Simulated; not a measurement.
Ti4AlN3: single-point calculation (part 1 of 2)

Ti4AlN3 (P6₃/mmc, 16 atoms in the cell), computed with DFT PBE, scalar-relativistic, plane waves, PAW, spin-polarised.

The structure derives from an entry of the Crystallography Open Database. Figures and captions count atoms from 1; the log counts them from 0 in places.

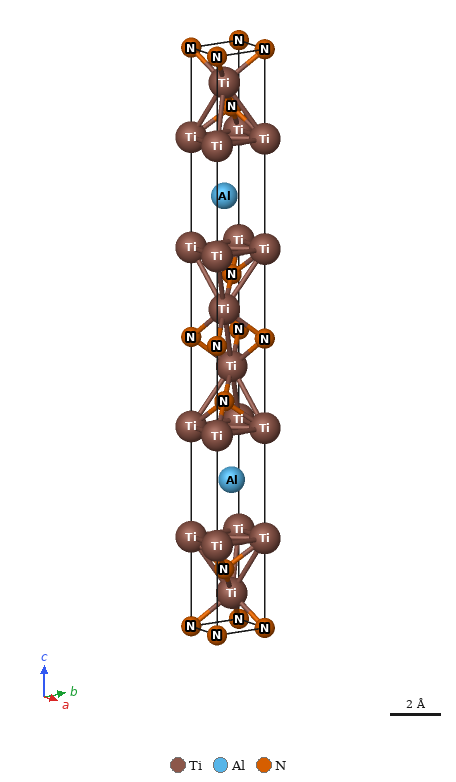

The input geometry (ball-and-stick view of the cell of the calculation, seen slightly off an axis). An atom can appear more than once, as a periodic image.

### Input
```yaml
crystal:
  lattice:
    - [2.991, 0.0, 0.0]
    - [-1.4955, 2.5902819827, 0.0]
    - [0.0, 0.0, 23.396]
  atoms:
    - { symbol: Ti, position: [0.0, 0.0, 0.1547], spin: 1.0 }
    - { symbol: Ti, position: [0.0, 0.0, 0.6547], spin: 1.0 }
    - { symbol: Ti, position: [0.0, 0.0, 0.3453], spin: 1.0 }
    - { symbol: Ti, position: [0.0, 0.0, 0.8453], spin: 1.0 }
    - { symbol: Ti, position: [0.3333333333, 0.6666666667, 0.0542], spin: 1.0 }
    - { symbol: Ti, position: [0.6666666667, 0.3333333333, 0.5542], spin: 1.0 }
    - { symbol: Ti, position: [0.3333333333, 0.6666666667, 0.4458], spin: 1.0 }
    - { symbol: Ti, position: [0.6666666667, 0.3333333333, 0.9458], spin: 1.0 }
    - { symbol: Al, position: [0.3333333333, 0.6666666667, 0.25] }
    - { symbol: Al, position: [0.6666666667, 0.3333333333, 0.75] }
    - { symbol: "N", position: [0.0, 0.0, 0.0] }
    - { symbol: "N", position: [0.0, 0.0, 0.5] }
    - { symbol: "N", position: [0.6666666667, 0.3333333333, 0.10496] }
    - { symbol: "N", position: [0.3333333333, 0.6666666667, 0.60496] }
    - { symbol: "N", position: [0.6666666667, 0.3333333333, 0.39504] }
    - { symbol: "N", position: [0.3333333333, 0.6666666667, 0.89504] }
basis:
  ecutwfc: 420
kpoints:
  mp_grid: { grid: [6, 6, 1] }
hamiltonian:
  xc: pbe
scf:
  occupations: { method: gaussian, width: 0.1 }
  lower_state_search: "off"
output:
  forces: true
  stress: true
  eigenvalues: true
  populations: true
magnetization:
  spin_polarized: true
```

Run on 4 threads of Intel Xeon @ 2.50GHz (Skylake/Cascade Lake), 32 GiB of memory available, shared host.

Command:
```bash
dft run input.yaml --threads 4 --pin off --max-ram 9216MiB --backend cpu --events-out ev --progress --plain --runs-dir out
```

### What the program printed
```
Engine: dft, x86_64-unknown-linux-gnu
Pseudopotentials: kind: paw
Pseudopotential: Ti, paw, valence charge 12, recommended cutoff 420 eV (normal), Ti.paw
Pseudopotential: Al, paw, valence charge 3, recommended cutoff 420 eV (normal), Al.paw
Pseudopotential: N, paw, valence charge 5, recommended cutoff 420 eV (normal), N.paw
Functional definition: PBE
  parameter kappa = 0.804
  parameter beta = 0.06672455060314922
  exchange = pbe_x(kappa = kappa, mu = beta*pi^2/3)
  correlation = pbe_c(beta = beta)
Crystal: 16 atoms, lattice volume = 181.261 Å³
Basis set: ecut = 420 eV, 3427 PW (Γ), exchange–correlation on 40×40×320 points (8 copies of the dense FFT grid, shifted against one another)
Bands: 86, of which v1, the nominal top of the filled ones, is band 66 counted from 1 (65 counted from 0)
Symmetry: 24 space group operations
Space group: P63/mmc (ITA 194), of the structure as read, at distance tolerance 5.7e-5 Å
Magnetic group: BNS 194.263 (UNI 1493), of the structure as read, at distance tolerance 5.7e-5 Å
k-points: 7 of 36
Non-local potential: Ti, projectors of the file, l = 0: 3, l = 1: 2, l = 2: 3, l = 3: 1
Non-local potential: Al, projectors of the file, l = 0: 2, l = 1: 2, l = 2: 1
Non-local potential: N, projectors of the file, l = 0: 2, l = 1: 2, l = 2: 1
PAW form: soft (Blöchl's): semilocal exchange-correlation on the pseudo side does not see the compensation charge
PAW one-centre angular grid: Ti, 590 points (default); XC on 64 Gauss nodes
PAW one-centre angular grid: Al, 110 points (default); XC on 64 Gauss nodes
PAW one-centre angular grid: N, 110 points (default); XC on 64 Gauss nodes
Initial density: superposition of atomic densities (chi_scale 0.1, normalization cell, long waves of neutral atoms (reshape's long-wave potential 3.39 eV rms, cloud 2.31 Å wide))
Starting moments: Σ|m| = 8 μB on 8 of 16 sites
Initial wavefunctions: pseudopotential atomic-orbital guess
Functional: x = pbe(κ = 0.804, μ = 0.2195149727645171), c = pbe(β = 0.06672455060314922)
SCF iter   1: F=—  HF=-23400.757186 eV  |F-HF|=—  |Δ(HF+E_count)|=         —  Δρ=6.88e-2 (↑6.88e-2 ↓4.99e-2)  dr2=2.71e1  dr2_m=4.09e0  M=0.958 μB ∫|m|=1.886 μB  β_m=0.30  ethr=3.10e-3  ⟨swp⟩=5.0  Hψ=4480  notcnv=0
preconditioner: auto → Kerker (q_TF=auto, 2.588 Å⁻¹)  [metal: Δε(μ)=0.006 eV  Ē_g=8.238 eV  σ=0.100 eV  W_gap=0.03  n_scr=60 (ndim 8)  ℏωp=22.7 eV  f_vac=0.000  D(μ)=4.68/eV (n_scr^D=16)]
spin=Collinear: Kerker preconditioning applied to the charge; magnetization (m = ρ↑ − ρ↓) channel mixes plain (no charge-response kernel on spin).
SCF iter   2: F=—  HF=-23399.521877 eV  |F-HF|=—  |Δ(HF+E_count)|=    1.24e0  Δρ=4.29e-2 (↑4.29e-2 ↓3.53e-2)  dr2=4.36e0  dr2_m=2.20e0  M=0.768 μB ∫|m|=1.586 μB  β_m=0.30  ethr=3.10e-3  ⟨swp⟩=2.4  Hψ=1857  notcnv=0  defer=179
SCF iter   3: F=—  HF=-23399.599557 eV  |F-HF|=—  |Δ(HF+E_count)|=   7.77e-2  Δρ=2.91e-2 (↑2.90e-2 ↓2.91e-2)  dr2=9.26e-1  dr2_m=1.23e0  M=0.575 μB ∫|m|=1.276 μB  β_m=0.30  ethr=3.10e-3  ⟨swp⟩=2.4  Hψ=1271  notcnv=0  defer=179
SCF iter   4: F=—  HF=-23399.681490 eV  |F-HF|=—  |Δ(HF+E_count)|=   8.19e-2  Δρ=2.19e-2 (↑2.07e-2 ↓2.19e-2)  dr2=4.45e-1  dr2_m=7.31e-1  M=0.335 μB ∫|m|=0.946 μB  β_m=0.30  ethr=7.02e-4  ⟨swp⟩=3.2  Hψ=1990  notcnv=0  defer=179
SCF iter   5: F=—  HF=-23399.778227 eV  |F-HF|=—  |Δ(HF+E_count)|=   9.67e-2  Δρ=1.73e-2 (↑1.55e-2 ↓1.73e-2)  dr2=2.29e-1  dr2_m=4.27e-1  M=0.181 μB ∫|m|=0.707 μB  β_m=0.30  ethr=3.37e-4  ⟨swp⟩=2.1  Hψ=1514  notcnv=0  defer=179
SCF iter   6: F=—  HF=-23399.830166 eV  |F-HF|=—  |Δ(HF+E_count)|=   5.19e-2  Δρ=1.23e-2 (↑1.23e-2 ↓1.22e-2)  dr2=1.40e-2  dr2_m=2.46e-1  M=0.092 μB ∫|m|=0.531 μB  β_m=0.30  ethr=1.74e-4  ⟨swp⟩=2.0  Hψ=1382  notcnv=0  defer=179
SCF iter   7: F=—  HF=-23399.866267 eV  |F-HF|=—  |Δ(HF+E_count)|=   3.61e-2  Δρ=9.18e-3 (↑9.03e-3 ↓9.18e-3)  dr2=3.63e-3  dr2_m=1.38e-1  M=0.054 μB ∫|m|=0.412 μB  β_m=0.30  ethr=1.06e-5  ⟨swp⟩=2.1  Hψ=1509  notcnv=0  defer=179
Mixer restart at iter 7: flushing history
spin-set hold released at iteration 7 (site moments contracting): the magnetisation degrees of freedom join the quasi-Newton model from the next iteration; the mixer history was flushed
SCF iter   8: F=—  HF=-23399.887852 eV  |F-HF|=—  |Δ(HF+E_count)|=   2.16e-2  Δρ=6.80e-3 (↑6.79e-3 ↓6.80e-3)  dr2=2.43e-3  dr2_m=7.66e-2  M=0.034 μB ∫|m|=0.323 μB  β_m=0.65  ethr=2.75e-6  ⟨swp⟩=2.0  Hψ=1431  notcnv=0  defer=179
SCF iter   9: F=—  HF=-23399.915880 eV  |F-HF|=—  |Δ(HF+E_count)|=   2.80e-2  Δρ=7.23e-4 (↑4.65e-4 ↓7.23e-4)  dr2=9.04e-4  dr2_m=4.51e-4  M=0.000 μB ∫|m|=0.048 μB  β_m=0.70  ethr=1.84e-6  ⟨swp⟩=2.8  Hψ=1997  notcnv=0  defer=179
SCF iter  10: F=—  HF=-23399.916052 eV  |F-HF|=—  |Δ(HF+E_count)|=   1.72e-4  Δρ=4.18e-4 (↑4.18e-4 ↓3.03e-4)  dr2=1.34e-3  dr2_m=1.46e-4  M=0.000 μB ∫|m|=0.029 μB  β_m=0.76  ethr=6.85e-7  ⟨swp⟩=2.1  Hψ=1745  notcnv=0  defer=179
SCF iter  11: F=—  HF=-23399.916098 eV  |F-HF|=—  |Δ(HF+E_count)|=   4.55e-5  Δρ=2.05e-4 (↑2.05e-4 ↓8.38e-5)  dr2=6.44e-5  dr2_m=2.82e-5  M=0.000 μB ∫|m|=0.014 μB  β_m=0.82  ethr=6.85e-7  ⟨swp⟩=2.0  Hψ=1295  notcnv=0  defer=179
SCF iter  12: F=—  HF=-23399.916055 eV  |F-HF|=—  |Δ(HF+E_count)|=   4.30e-5  Δρ=8.23e-5 (↑4.97e-5 ↓8.23e-5)  dr2=9.96e-5  dr2_m=1.18e-6  M=0.000 μB ∫|m|=0.003 μB  β_m=0.82  ethr=4.88e-8  ⟨swp⟩=2.0  Hψ=1762  notcnv=0  defer=179
SCF iter  13: F=—  HF=-23399.916049 eV  |F-HF|=—  |Δ(HF+E_count)|=   5.38e-6  Δρ=1.62e-5 (↑1.62e-5 ↓1.55e-5)  dr2=1.30e-5  dr2_m=5.43e-8  M=0.000 μB ∫|m|=0.000 μB  β_m=0.76  ethr=4.88e-8  ⟨swp⟩=2.0  Hψ=1279  notcnv=0  defer=179
SCF iter  14: F=—  HF=-23399.916049 eV  |F-HF|=—  |Δ(HF+E_count)|=   3.23e-7  Δρ=1.28e-5 (↑1.28e-5 ↓1.06e-5)  dr2=4.93e-6  dr2_m=1.61e-8  M=-0.000 μB ∫|m|=0.000 μB  β_m=0.64  ethr=9.86e-9  ⟨swp⟩=1.0  Hψ=1025  notcnv=0  defer=179
SCF iter  15: F=—  HF=-23399.916049 eV  |F-HF|=—  |Δ(HF+E_count)|=   2.73e-7  Δρ=3.07e-6 (↑2.92e-6 ↓3.07e-6)  dr2=1.44e-7  dr2_m=1.15e-8  M=-0.000 μB ∫|m|=0.000 μB  β_m=0.75  ethr=3.74e-9  ⟨swp⟩=1.8  Hψ=1109  notcnv=0  defer=179
iter 16 did not close the SCF: its close was put off for a magnetic moment that had not settled (scf_convergence_deferred on its scf_iter line)
SCF iter  16: F=-23399.916049 eV  HF=-23399.916049 eV  |F-HF|=1.62e-9  |Δ(HF+E_count)|=   1.31e-8  Δρ=5.59e-7 (↑5.55e-7 ↓5.59e-7)  dr2=2.11e-9  dr2_m=1.78e-10  M=-0.000 μB ∫|m|=0.000 μB  β_m=0.83  ethr=7.58e-11  ⟨swp⟩=10.6  Hψ=4500  notcnv=0
SCF iter  17: F=-23399.916049 eV  HF=-23399.916049 eV  |F-HF|=8.00e-11  |Δ(HF+E_count)|=  6.18e-11  Δρ=1.18e-7 (↑1.18e-7 ↓1.07e-7)  dr2=1.14e-10  dr2_m=1.33e-11  M=0.000 μB ∫|m|=0.000 μB  ethr=1.60e-12  ⟨swp⟩=1.0  Hψ=2762  notcnv=0
WARN: the starting moments were not kept: the SCF closed with an absolute magnetisation of 9.9e-6 μB, where they sum to 8 μB in size (8 sites). That is at most 0.1 of that sum. Measured as dr2_m measures the in/out step, that magnetisation stands 3.9e-12 eV from none, at or under the dr2_threshold of 1.0e-7 eV: it is no larger than a step whose dr2_m would equal this threshold. The system may hold no moment; this SCF shows only that its start led to no more than that. To try another start: raise the starting moments (crystal.atoms[].spin, magnetization.per_species, magnetization.initial_magnetization, or on a non-collinear deck that types none of these the spinor_matrix: blocks that start its atoms; where the total moment is fixed, keep their sum and leave initial_magnetization as it is; typed ones take the place of any that the run laid by itself, positive ones on a crystal's lanthanoids without a Hubbard term where scf.initial_density.shell_occupations: [] is typed) or, if the notice of its spin-set hold's release reads "site moments contracting" or "site moments show no strong build", lengthen the hold (scf.mixing.spin_hold: { on: { confirm: 4 } }). Each may lead to a state that holds a moment. A second SCF, from the converged charge density, with the starting moments and any scf.initial_density.shell_occupations laid on it anew, would have followed, and was not run: the deck does not ask for one (magnetization.retry_lost_moments is false, the default). To let it run, set magnetization.retry_lost_moments: true and run the deck again, where that key's refused combinations let it; where memory then withholds it, that run's warning says so.
SCF 1 converged in 17 iterations: F = -23399.916049 eV  dr2 = 1.14e-10
  greatest PAW one-centre occupation: 0.999 electrons in one spin orbital (limit 2), on the Ti atom at site 6 (counted from 0), in its partial waves of l = 0
```

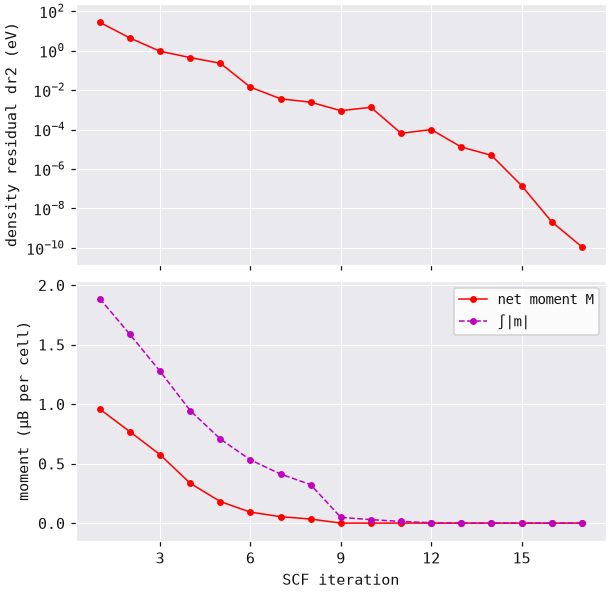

Convergence of the self-consistent field: density residual dr2 and magnetic moment against the SCF iteration. The residual falls almost steadily, with no more than small rises. The net moment goes from 1.0 to 0.0 μB per cell, and ∫|m| falls to zero.

```
SCF converged after 17 iterations
Magnetization: 0.0000 μB (66.0000 up, 66.0000 down)
Absolute magnetization: 0.0000 μB (∫|ρ↑−ρ↓|, with the PAW one-centre terms)
Spin contamination: 0.0000 ħ² per cell (⟨S²⟩ above its minimum at these occupations)
Per-site moments (μB) at R_I (Å): [(7.243991436533349e-7, 0.8589775786727324), (7.243991436505576e-7, 0.8589775786727315), (7.243991437152575e-7, 0.8589775786727322), (7.243991437155098e-7, 0.8589775786727318), (-2.4278433056757893e-7, 0.8645172929953936), (-2.4278433079379247e-7, 0.8645172929953941), (-2.427843305968832e-7, 0.8645172929953936), (-2.4278433066950955e-7, 0.8645172929953941), (-4.1879213505019583e-7, 1.1633170058020461), (-4.187921350790981e-7, 1.1633170058020461), (5.169925370196717e-7, 0.8837528538690117), (5.169925370370719e-7, 0.8837528538690119), (-1.1009368758235836e-7, 0.8589775786727324), (-1.1009368764344938e-7, 0.8589775786727315), (-1.1009368752802316e-7, 0.8589775786727322), (-1.1009368763634898e-7, 0.8589775786727318)]
Free energy (F): -23399.916049 eV
Harris-Foulkes:  -23399.916049 eV  (|F-HF|=8.00e-11)
Internal energy: -23399.913090 eV  (E = F + TS)
E sigma→0 (E₀):  -23399.914570 eV
Entropy (-TS):   -0.002958 eV (-0.185 meV/atom)
Fermi energy:    14.643817 eV
--- Per-component energies (eV) ---
  E_band       = -1017.117892
  E_kinetic    = 3031.649093
  E_local      = -13013.928358  (includes V_loc(G=0)·N_el)
  E_nonlocal   = 344.412918
  E_hartree    = 5807.574465
  E_xc         = -1234.559674
  E_vxc        = -1512.375603  (∫ρ·V_xc dr)
  E_paw        = -10074.874221  (= ΣΔE_a)
  E_vpaw       = -1482.027175  (= ΣTr[D̂ρ^β])
  E_aug_tail   = 0.001387  (compensation charges beyond the density's cutoff)
  E_ewald      = -8260.188701
  E_smearing   = -0.002958  (= −TS)
  E_closure    = 0.000000  (closes the sum)
  Σ components = -23399.916049   (vs F -23399.916049, Δ=0.00e0)
```
